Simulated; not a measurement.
System: C3N4, space group P-43m, 7 atoms in the cell. The cell is scaled at fixed shape and fractional positions. Computed with an electronic-structure code: PBE, built-in PAW, no spin polarisation, no spin-orbit coupling, 8×8×8 k mesh, 420 eV cutoff, Fermi-Dirac smearing of 0.05 eV.

At a = 3.457 Å the lowest conduction levels at the points plotted lie 2.51 eV (Γ), 3.15 eV (X), 5.68 eV (R) and 5.92 eV (M) above the valence top at Γ.

### How does each level move from a = 3.386 Å to a = 3.525 Å?

Γ falls by 0.24 eV, X falls by 0.36 eV, R falls by 1.61 eV and M falls by 0.95 eV. Straight lines against ln V have slopes of −2.0 eV at Γ, −3.0 eV at X, −13.4 eV at R and −7.9 eV at M. The lowest is the one at Γ, over the whole range, so among these points the gap stays direct.

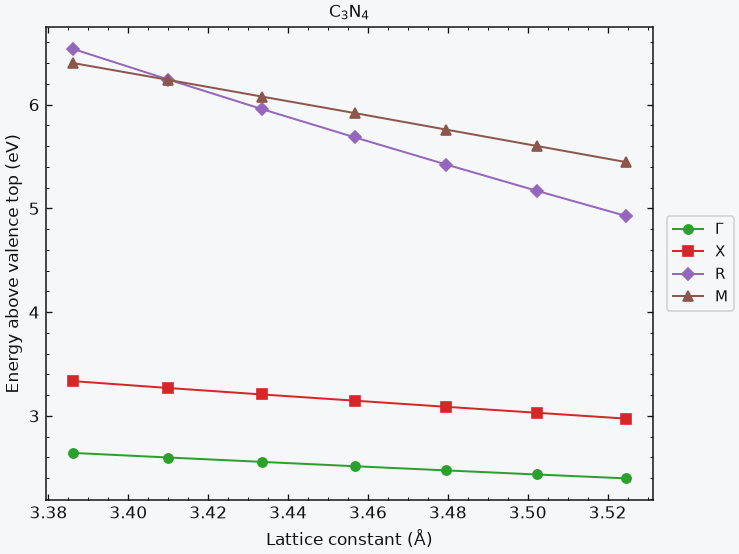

Lowest conduction level at each named k point, counted from the valence-band top at Γ.

| cell | Γ (eV) | X (eV) | R (eV) | M (eV) |
| --- | --- | --- | --- | --- |
| a = 3.386 Å | 2.64 | 3.33 | 6.54 | 6.40 |
| a = 3.410 Å | 2.60 | 3.27 | 6.24 | 6.24 |
| a = 3.434 Å | 2.56 | 3.21 | 5.96 | 6.08 |
| a = 3.457 Å | 2.51 | 3.15 | 5.68 | 5.92 |
| a = 3.480 Å | 2.47 | 3.09 | 5.42 | 5.76 |
| a = 3.502 Å | 2.43 | 3.03 | 5.17 | 5.60 |
| a = 3.525 Å | 2.40 | 2.97 | 4.93 | 5.45 |

LDA, GGA and most meta-GGA functionals understate gaps. The cell comes from a database of computed structures, and whether it is the stable form of this composition wasn't checked.

Time and hardware: 7 timed runs behind this (PBE single point; inputs of 7 atoms) took 0.91 to 1.3 s of wall time each (median 0.95 s), on 4 threads of Arm Neoverse V1. Launch command: `dft run input.yaml --threads 4 --pin off --max-ram 10240MiB --backend cpu --events-out ev --progress --plain --runs-dir out`. The hosts were shared, and the program was a development build.
